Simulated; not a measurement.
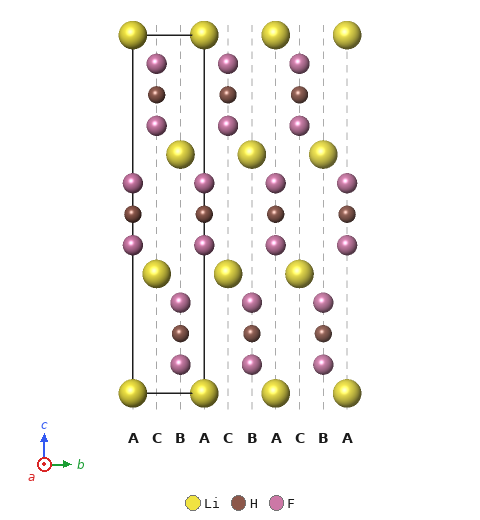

Projection along an edge of the hexagonal mesh, stacking direction c upwards. The dashed lines mark the three columns A (0, 0), B (1/3, 2/3) and C (2/3, 1/3). The sequence starts with the first layer at or above the cell's origin.

System LiHF2; source of the atomic positions: the end point of a relaxation with DFT, PBE, all-electron LAPW, scalar-relativistic.

### Read off the stacking sequence over one period.

Li(A) – F(B) – H(B) – F(B) – Li(C) – F(A) – H(A) – F(A) – Li(B) – F(C) – H(C) – F(C) (twelve layers in 13.24 Å).

### How are the F layers alone stacked?

F layers alone: BBAACC, a sequence in which some neighbouring layers lie directly above each other.

### Which positions between or in the F layers do the other atoms fill?

H: three linear sites; Li: three octahedral sites in each hexagonal cell.

The run behind this (4 atoms in its input) took 5.5 min of wall time on one thread of Intel Xeon at 2.5 GHz (Skylake/Cascade Lake), with a peak memory of 0.83 GiB. The host was shared, and the program was a development build.
